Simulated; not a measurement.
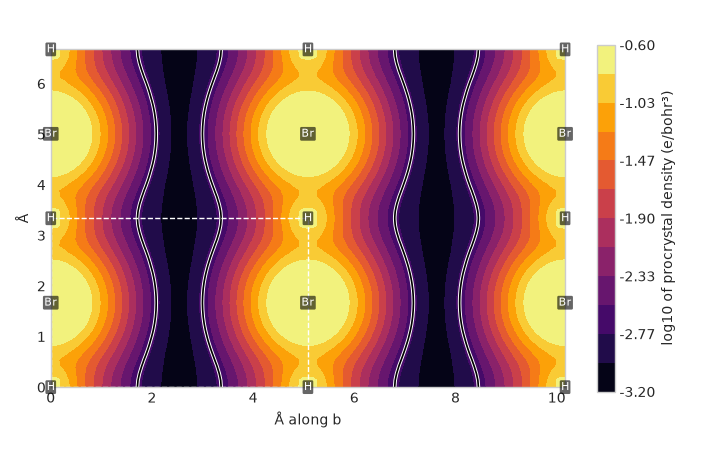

Procrystal electron density of HBr in space group I4/mmm, computed on the section x = 0.000 (parallel to b and c; the dashed line is one cell). It is the sum of the densities of spherically averaged neutral Hartree-Fock atoms, not a self-consistent density. The black line is the 0.002 e/bohr³ contour that bounds the voids.

The cell is taken from a calculation's input that goes back to an entry of the Crystallography Open Database (an earlier step may have relaxed or displaced it).

```cif
data_structure
_symmetry_space_group_name_H-M 'I4/mmm'
_symmetry_Int_Tables_number 139
_cell_length_a 5.0828
_cell_length_b 5.0828
_cell_length_c 3.3377
_cell_angle_alpha 90.000
_cell_angle_beta 90.000
_cell_angle_gamma 90.000
_cell_volume 86.23
loop_
_atom_site_label
_atom_site_type_symbol
_atom_site_symmetry_multiplicity
_atom_site_Wyckoff_symbol
_atom_site_fract_x
_atom_site_fract_y
_atom_site_fract_z
_atom_site_occupancy
H1 H 2 a 0.00000 0.00000 0.00000 1
Br1 Br 2 b 0.00000 0.00000 0.50000 1
```

**What share of the cell is void by this measure?**

The voids take about 11 % of the cell (9.3 Å³ of 86.2 Å³) and are bounded by about 30 Å² of surface per cell.

**What shape does the empty space take in three dimensions?**

Where they connect, they form one-dimensional channels along [001].

**How low does the density fall, and where?**

To about 0.00088 e/bohr³ near 0.00, 0.50, 0.25 (fractional), 2.7 Å from the nearest nucleus.

**At what density do the voids first join through the crystal?**

At about 0.00091 e/bohr³, as one-dimensional channels along [001].

The PBE single point behind this (2 atoms in its input) took 1.2 s of wall time on 4 threads (processor not recorded). Command: `dft run input.yaml --threads 4 --pin off --max-ram 3686MiB --backend cpu --events-out ev --progress --plain --runs-dir out`. The program was a development build.
